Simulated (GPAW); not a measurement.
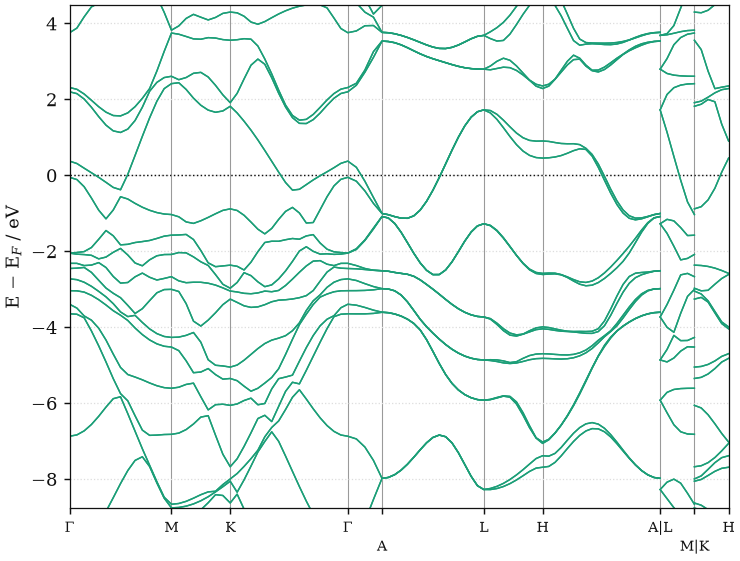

Band structure of ReB2, space group P6_3/mmc (No. 194), 6 atoms in the cell (a = 2.900 Å, c = 7.478 Å (hexagonal axes)). Computed with GPAW: optB88-vdW, GPAW PAW data sets (gpaw-data 1.2.1), spin-orbit coupling, no magnetisation, 7×7×3 k mesh, 800 eV cutoff, Fermi-Dirac smearing of 0.05 eV. Energies are counted from the Fermi level.

A metal: 4 spinor bands cross the Fermi level along this path (the two partners of a degenerate pair count as two). Bands cross the Fermi level on Γ–M, K–Γ, Γ–A, A–L, H–A, L–M and K–H, and not on M–K and L–H. At M the nearest levels lie 1.03 eV below and 2.41 eV above the Fermi level.

The k mesh is coarse. Spin-orbit coupling was added after a scalar SCF, so levels and gaps hold it while energy, forces, pressure and moments don't. This program's spin-orbit splittings come out too wide for heavy elements. The PAW data sets were made with another functional. Bands are joined in order of energy, so crossings between the computed points show as kinks or gaps.

Cost: the optB88-vdW band structure behind this (6 atoms in its input) took 2.5 min (wall time) on one thread of AMD EPYC 7B13 (Zen 3). The host was shared with other jobs, which can slow a run.
